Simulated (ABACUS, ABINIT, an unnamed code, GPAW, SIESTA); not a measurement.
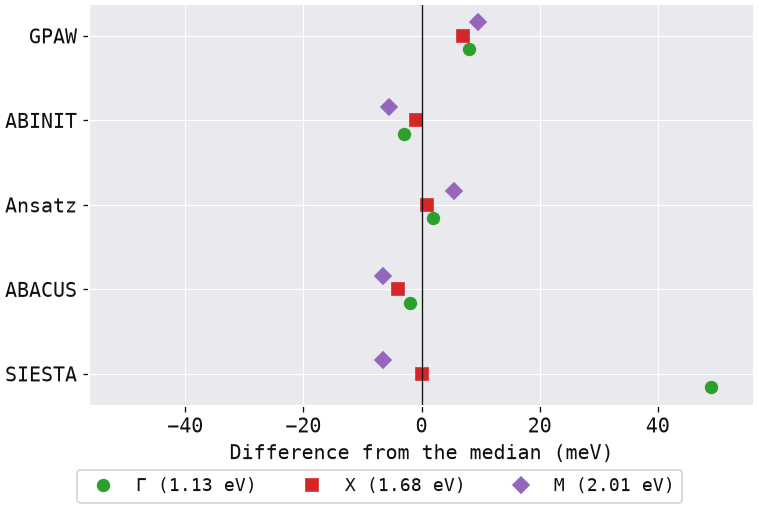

Lowest conduction level at each named k point, counted from the valence-band top at X, for GeS2, space group P4_2/nmc (No. 137), 6 atoms in the cell; a = 3.487 Å, c = 11.380 Å (tetragonal axes). Five programs ran PBE (no spin polarisation, no spin-orbit coupling) on the same cell and 8×8×3 k mesh. The plot shows each result less the median of the plane-wave runs, which the legend gives.

> How well do the programs agree?

The plane-wave programs (unnamed code, ABACUS, ABINIT and GPAW) agree within 17 meV at these points; their potentials differ as well, also in the shells treated as valence. SIESTA departs by up to +49 meV (at Γ).

| program | kind | valence electrons | Γ (eV) | X (eV) | M (eV) |
| --- | --- | --- | --- | --- | --- |
| SIESTA | local basis | 52 | 1.179 | 1.677 | 2.008 |
| ABACUS | plane waves | 52 | 1.128 | 1.673 | 2.008 |
| unnamed code | plane waves | 52 | 1.132 | 1.678 | 2.020 |
| ABINIT | plane waves | 52 | 1.127 | 1.676 | 2.009 |
| GPAW | plane waves | 32 | 1.138 | 1.684 | 2.024 |

Settings. PseudoDojo 0.4 standard (PBE files), Fermi-Dirac smearing of 0.05 eV (SIESTA). PseudoDojo NC SR 0.4.1 PBE standard, 1075 eV cutoff, Fermi-Dirac smearing of 0.05 eV (ABACUS). Unnamed-code PAW, 420 eV cutoff, Fermi-Dirac smearing of 0.05 eV (unnamed code). JTH PAW PBE v2.0, 599 eV cutoff, Fermi-Dirac smearing of 0.05 eV (ABINIT 10.8.3 (patched build)). GPAW PAW data sets (gpaw-data 1.2.1), 600 eV cutoff, Fermi-Dirac smearing of 0.05 eV (GPAW).

Spin-orbit coupling is left out, which matters for Ge. LDA, GGA and most meta-GGA functionals understate gaps. Most measured crystals of this composition in the Crystallography Open Database have another space group (No. 14). SIESTA: the basis of atomic orbitals isn't converged, which shifts gaps and empty levels.

Wall-clock times with 6 atoms in the input: PBE single point in the unnamed code, 5.1 s on 2 threads. The hosts were shared, so the times are rough. The unnamed code was a development build.
